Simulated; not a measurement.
Band-structure calculation, with input and output: GaSe (part 2 of 2)

Continued. System: GaSe (R3m, 4 atoms in the cell). Method: DFT, HSE06, plane waves, PAW, no spin polarisation; cutoff 420 eV, 6×6×6 k-mesh, fixed occupations. The structure derives from a Materials Project entry. The geometry comes from this level: r2scan-rvv10 (a point of a series of strains). It belongs to a series of runs on one base structure; here: biaxial_xy strain -4.5%.

Geometry of the input (Å; fractional positions):
```
1.7929  1.0351  8.0298
-1.7929  1.0351  8.0298
0.0000  -2.0702  8.0298
Ga 0.9497  0.9497  0.9497
Ga 0.0499  0.0499  0.0499
Se 0.2321  0.2321  0.2321
Se 0.4343  0.4343  0.4343
```

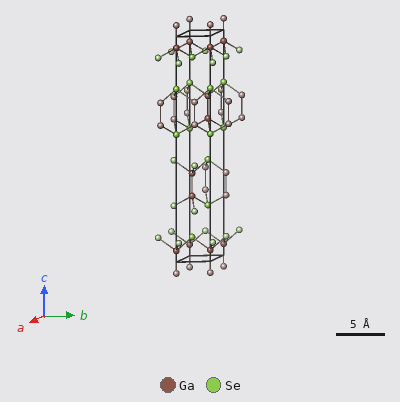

Figure 1. The structure (ball-and-stick view of the cell 3 times as large as that of the calculation, set on its symmetry axes, seen slightly off an axis; neighbours outside the cell are drawn fainter).

**Output, continued**
```
  k-point 2: bands = ["-43.4243", "-43.4233", "-43.4232", "-43.4223", "-43.4043", "-43.4041", "-43.4023", "-43.4020", "-43.3942", "-43.3918", "-9.8161", "-9.7317", "-9.7171", "-9.6449", "-9.5955", "-9.5477", "-9.5457", "-9.4635", "-9.4148", "-9.2878", "-6.7430", "-6.3983", "0.2922", "1.6926", "2.8320", "5.1313", "5.6730", "5.7430", "6.2831", "10.1979", "11.3410", "12.7840", "13.2626", "14.1505"]
  k-point 31: bands = ["-43.4243", "-43.4243", "-43.4233", "-43.4233", "-43.4041", "-43.4041", "-43.4020", "-43.4020", "-43.3947", "-43.3923", "-9.7632", "-9.6540", "-9.6540", "-9.5909", "-9.5909", "-9.5758", "-9.5758", "-9.4071", "-9.4071", "-9.3624", "-7.8718", "-7.8315", "0.2762", "2.2786", "6.9062", "6.9062", "7.1570", "7.1570", "7.7962", "10.7111", "12.0528", "13.4902", "13.4902", "14.7744"]
```

**File bands.tsv**
```
# k_distance	band_0	band_1	band_2	band_3	band_4	band_5	band_6	band_7	band_8	band_9	band_10	band_11	band_12	band_13	band_14	band_15	band_16	band_17	band_18	band_19	band_20	band_21	band_22	band_23	band_24	band_25	band_26	band_27	band_28	band_29	band_30	band_31	band_32	band_33
# fermi_ev = 7.796164
# lock_threshold_ev = 1e-6
# [0, 0, 0] at k_distance = 0.000000
# [-0.5, -0.5, -0.5] at k_distance = 0.391243
# [-0.5, -0.1788215708, -0.8211784292] at k_distance = 1.516815
# [-0.1788215708, 0.1788215708, -0.5] at k_distance = 1.787878
# [0, 0, -0.5] at k_distance = 2.414559
# [0, 0.3394107854, -0.3394107854] at k_distance = 3.023704
# [-0.3394107854, 0, -0.6605892146] at k_distance = 3.287128
# [-0.5, 0, -0.5] at k_distance = 3.849914
# [0, 0.5, 0.5] at k_distance = 4.988154
# levels_relative_to = fermi_ev
# free_energy_ev = -18510.372100
# largest_residual_norms_ev = 1.478e-4 2.076e-4 2.032e-4 2.362e-4 1.848e-4 2.235e-4 2.231e-4 2.435e-4 1.257e-4 1.261e-4 7.868e-4 9.321e-4 9.676e-4 1.219e-3 1.219e-3 1.553e-3 1.682e-3 8.502e-4 1.003e-3 8.616e-4 3.047e-4 2.681e-4 4.508e-4 7.181e-4 7.077e-4 9.827e-4 1.053e-3 9.778e-4 7.694e-4 1.030e-3 7.572e-4 1.041e-3 1.043e-3 1.577e-3
0.000000	-51.220451	-51.220451	-51.219429	-51.219429	-51.200219	-51.200219	-51.198157	-51.198157	-51.190897	-51.188441	-17.559283	-17.450070	-17.450070	-17.387118	-17.387118	-17.371937	-17.371937	-17.203241	-17.203241	-17.157143	-15.871352	-15.396076	-8.075168	-3.991772	-1.890020	-0.769744	-0.769744	-0.767111	-0.767111	4.003438	4.266445	5.767392	5.767392	7.123805
0.391243	-51.220451	-51.220451	-51.219429	-51.219429	-51.200219	-51.200219	-51.198159	-51.198159	-51.190898	-51.188443	-17.559373	-17.450129	-17.450129	-17.387083	-17.387083	-17.371949	-17.371949	-17.203220	-17.203220	-17.158599	-15.667985	-15.627634	-7.519966	-5.517518	-0.889953	-0.889953	-0.639176	-0.639176	0.000000	2.914963	4.256677	5.694065	5.694065	6.978262
1.516815	-51.219840	-51.219553	-51.218812	-51.218525	-51.200498	-51.200399	-51.198443	-51.198343	-51.190131	-51.187681	-17.637019	-17.549606	-17.522813	-17.462032	-17.373786	-17.352678	-17.340765	-17.241688	-17.236152	-17.065825	-13.517302	-13.445132	-7.880138	-6.895996	-5.179867	-4.739012	-3.150264	-2.683401	-2.332377	2.222518	3.821444	4.749002	5.833515	7.861020
1.787878	-51.219840	-51.219553	-51.218812	-51.218525	-51.200498	-51.200399	-51.198443	-51.198343	-51.190131	-51.187681	-17.637019	-17.549606	-17.522813	-17.462032	-17.373786	-17.352678	-17.340765	-17.241688	-17.236152	-17.065825	-13.517302	-13.445132	-7.880138	-6.895996	-5.179867	-4.739012	-3.150264	-2.683401	-2.332377	2.222518	3.821444	4.749002	5.833515	7.861020
2.414559	-51.220408	-51.219381	-51.219162	-51.218134	-51.200592	-51.200264	-51.198539	-51.198201	-51.190199	-51.187748	-17.645460	-17.546671	-17.524557	-17.441388	-17.398119	-17.329202	-17.328211	-17.267496	-17.213543	-17.068913	-13.880950	-13.658415	-8.219292	-7.239338	-4.449798	-2.828393	-2.440543	-2.402839	-2.183616	2.123655	3.187283	4.718697	4.784717	6.248244
3.023704	-51.219830	-51.219560	-51.218802	-51.218533	-51.200497	-51.200400	-51.198442	-51.198344	-51.190131	-51.187680	-17.637180	-17.549613	-17.522802	-17.462186	-17.373465	-17.352987	-17.340789	-17.240450	-17.237365	-17.065758	-13.517275	-13.435430	-7.877778	-6.896317	-5.190636	-4.762894	-3.190448	-2.668089	-2.289327	2.251354	3.698240	4.922985	5.653342	7.904883
3.287128	-51.219830	-51.219560	-51.218802	-51.218533	-51.200497	-51.200400	-51.198442	-51.198344	-51.190131	-51.187680	-17.637180	-17.549613	-17.522802	-17.462186	-17.373465	-17.352987	-17.340789	-17.240450	-17.237365	-17.065758	-13.517275	-13.435430	-7.877778	-6.896317	-5.190636	-4.762894	-3.190448	-2.668089	-2.289327	2.251354	3.698240	4.922985	5.653342	7.904883
3.849914	-51.220407	-51.219380	-51.219159	-51.218131	-51.200587	-51.200261	-51.198536	-51.198202	-51.190197	-51.187748	-17.642644	-17.549465	-17.524198	-17.441527	-17.398037	-17.329130	-17.328199	-17.268243	-17.213412	-17.069004	-13.775541	-13.768741	-8.159096	-7.346103	-4.154199	-3.174661	-2.648868	-2.167351	-2.073629	2.158815	3.079336	4.418900	4.575411	5.781758
4.988154	-51.220407	-51.219380	-51.219159	-51.218131	-51.200587	-51.200261	-51.198536	-51.198202	-51.190197	-51.187748	-17.642644	-17.549465	-17.524198	-17.441527	-17.398037	-17.329130	-17.328199	-17.268243	-17.213412	-17.069004	-13.775541	-13.768741	-8.159096	-7.346103	-4.154199	-3.174661	-2.648868	-2.167351	-2.073629	2.158815	3.079336	4.418900	4.575411	5.781758
```

**File rho_z.tsv**
```
# z_ang	rho[e/angstrom^3]
# format = dft-planar-average/11
# lattice	1.792886324	1.035123402	8.029782950
# lattice	-1.792886324	1.035123402	8.029782950
# lattice	0.000000000	-2.070246804	8.029782950
# sites	4
# site	31	0.000000000	-0.000000000	22.878280811
# site	31	0.000000000	-0.000000000	1.202195942
# site	34	0.000000000	-0.000000000	5.591468514
# site	34	0.000000000	-0.000000000	10.460909914
0.000000	1.089149e0
0.345515	1.070791e0
0.691031	9.671515e-1
1.036546	8.673887e-1
1.382061	8.613025e-1
1.727576	9.127746e-1
2.073092	9.099185e-1
2.418607	8.321913e-1
2.764122	7.743630e-1
3.109637	7.975451e-1
3.455153	8.337434e-1
3.800668	7.731840e-1
4.146183	6.060394e-1
4.491698	4.186006e-1
4.837214	2.818463e-1
5.182729	2.058475e-1
5.528244	1.711758e-1
5.873759	1.621312e-1
6.219275	1.741096e-1
6.564790	2.194602e-1
6.910305	3.298407e-1
7.255820	5.305526e-1
7.601336	7.854760e-1
7.946851	9.936490e-1
```

**File v_z.tsv**
```
# z_ang	v_es[eV]	v_tot[eV]
# format = dft-planar-average/11
# xc	hse06
# density_cutoff_ev	1680
# datasets	Ga=:simpson_from_first_knot:soft:fock:shift=0	Se=:simpson_from_first_knot:soft:fock:shift=0
# lattice	1.792886324	1.035123402	8.029782950
# lattice	-1.792886324	1.035123402	8.029782950
# lattice	0.000000000	-2.070246804	8.029782950
# sites	4
# site	31	0.000000000	-0.000000000	22.878280811
# site	31	0.000000000	-0.000000000	1.202195942
# site	34	0.000000000	-0.000000000	5.591468514
# site	34	0.000000000	-0.000000000	10.460909914
0.000000	4.113041e0	-4.273333e0
0.345515	3.718366e0	-4.895892e0
0.691031	3.577429e0	-5.208053e0
1.036546	3.577292e0	-5.317406e0
1.382061	3.643029e0	-5.291557e0
1.727576	3.858020e0	-5.042617e0
2.073092	4.276721e0	-4.521720e0
2.418607	4.824543e0	-3.829449e0
2.764122	5.404563e0	-3.073993e0
3.109637	5.936958e0	-2.329817e0
3.455153	6.434422e0	-1.593756e0
3.800668	6.991291e0	-7.790159e-1
4.146183	7.599294e0	1.032587e-1
4.491698	8.115258e0	8.825053e-1
4.837214	8.409968e0	1.403140e0
5.182729	8.533591e0	1.714590e0
5.528244	8.546546e0	1.858824e0
5.873759	8.440249e0	1.792486e0
6.219275	8.123007e0	1.401087e0
6.564790	7.538342e0	6.320853e-1
6.910305	6.831770e0	-3.295389e-1
7.255820	6.138422e0	-1.321291e0
7.601336	5.454356e0	-2.331541e0
7.946851	4.741505e0	-3.363665e0
```

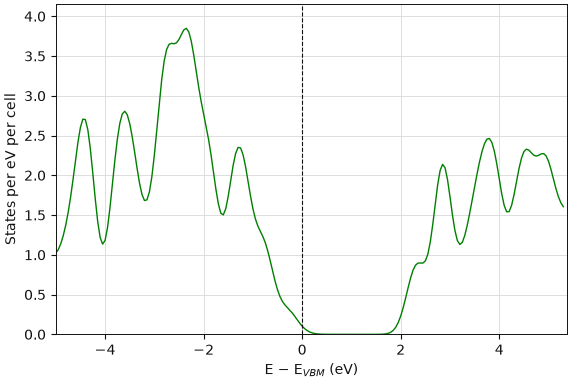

Figure 2. Density of states (the curve is built from the levels of the k mesh with Gaussians 0.4 eV wide, which also blur the band edges), with energies from the valence-band top. There is a gap of 2.12 eV on the k-point mesh. Small ripples come from the finite k-point mesh.

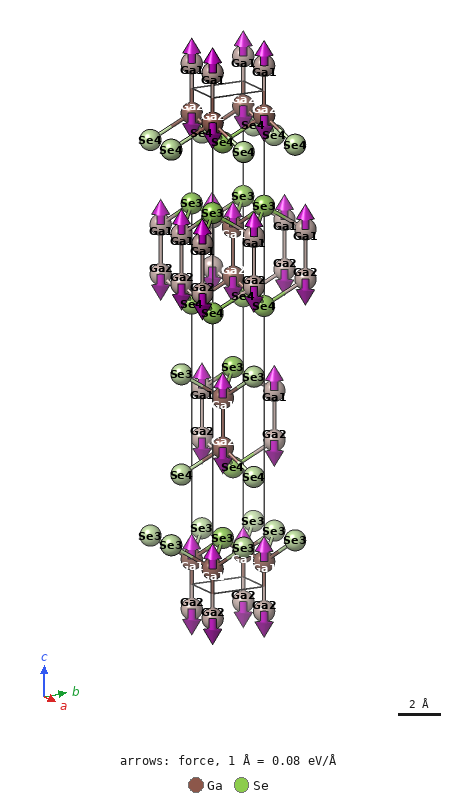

Figure 3. Forces on the atoms as pink arrows (ball-and-stick view of the cell 3 times as large as that of the calculation, set on its symmetry axes, seen slightly off an axis; neighbours outside the cell are drawn fainter; atoms are numbered from 1 in the order of the input). The largest act on Ga1, Ga2 (0.10 eV/Å). The geometry is not a stationary point of this energy.

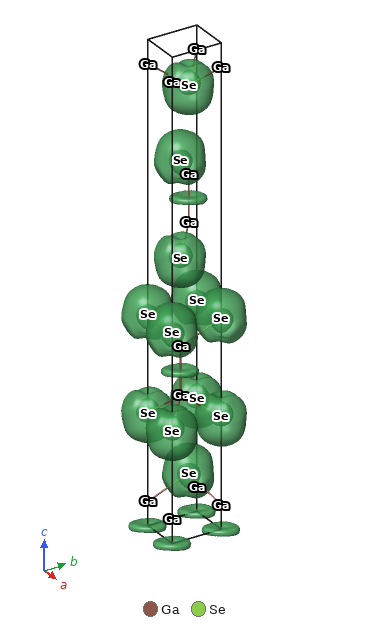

Figure 4. Isosurface of the ELF at 0.65 (green), seen slightly off an axis. Core shells and regions of very low density are left out. Sticks mark near contacts. The outline is the cell set on symmetry axes. Profiles from the grid: Ga–Se (2.41 Å): the ELF is about 0.70 at the midpoint. Ga–Ga (2.41 Å): the ELF peaks at about 0.75 between the atoms (localised, shared-pair bonding). The plotted fields are those of the smooth pseudo-waves, so they aren't physical inside the PAW spheres.

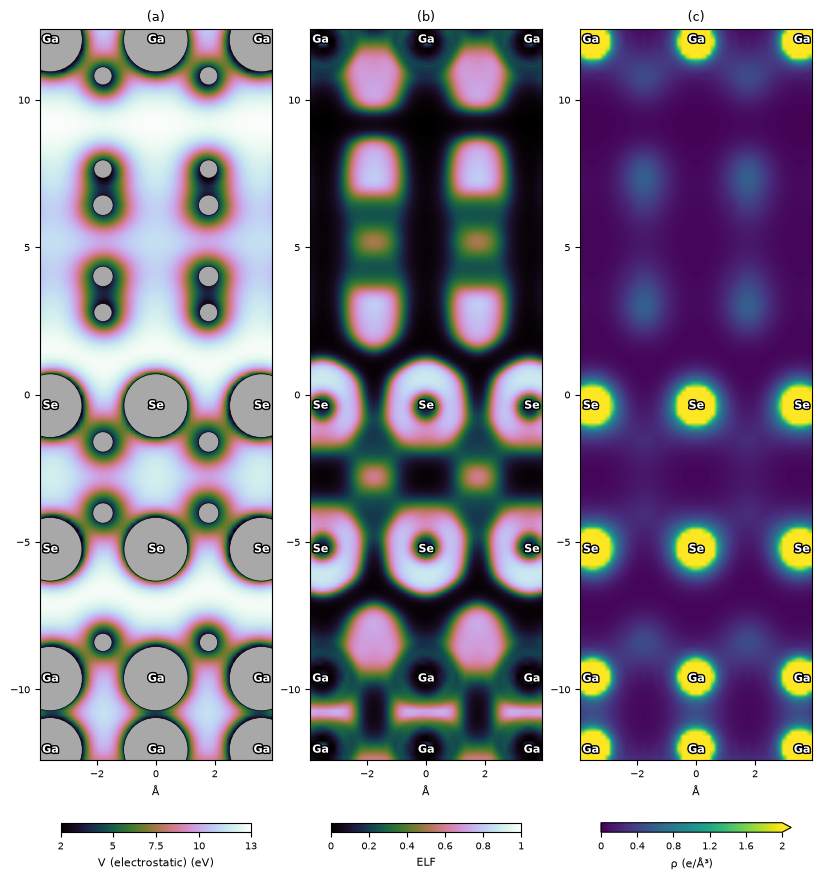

Figure 5. (a) electrostatic potential (local pseudopotential plus Hartree) felt by an electron; (b) ELF; (c) valence charge density (pseudo) on the (010) plane of the conventional cell. Grey discs, where drawn, cover atomic cores. The section cuts through Ga and Se sites. Ga–Ga (2.41 Å): the density is about 0.47 e/Å³ at the midpoint; the ELF peaks at about 0.75 between the atoms, which marks a covalent bond. Away from the nuclei the density in this plane falls to 0.01 e/Å³ at its lowest. Outside the cores the potential energy rises away from the atoms and is highest about 2.6 Å from the nearest atoms; outside the discs it spans about 11 eV, and its zero is arbitrary.

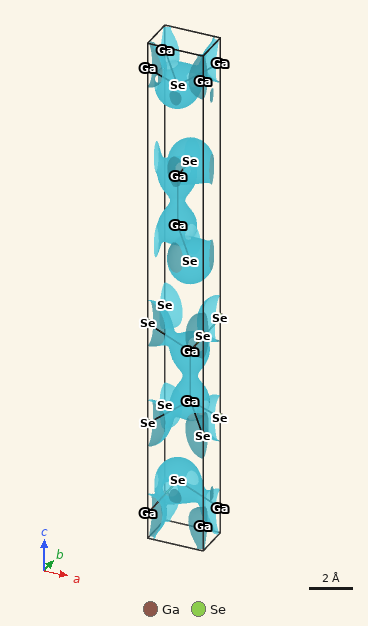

Figure 6. Isosurface of the valence pseudo-density at 0.4 e/Å³ (cyan), seen slightly off an axis. Sticks mark near contacts. The outline is the cell set on symmetry axes. At this value the density is joined into sheets; it holds about 85 % of the electrons treated as valence (semicore included). On the grid the lowest density along these lines, outside the cores, is 0.5 e/Å³ (Ga–Se, 2.41 Å) and 0.47 e/Å³ (Ga–Ga, 2.41 Å).

**Results in brief**

| quantity | value |
| --- | --- |
| outcome | converged |
| space group (tolerance 0.01 Å) | R3m (160) |
| electrons treated | 58 |
| free energy | −18510.3721 eV |
| Fermi energy | 7.796 eV |
| gap on the k-point mesh | 2.12 eV |
| pressure | 6.72 GPa |
| largest force (length of the vector) | 0.104 eV/Å |
| hardware | 4 threads of Arm Neoverse V1, 24 GiB of memory available, shared host |
| wall time | 4.9 min (CPU time 18 min) |
| peak memory | 3.8 GiB |

The program warns: the exchange loop's threshold is looser than advised for the stress; the SCF threshold is looser than advised for the printed stress.
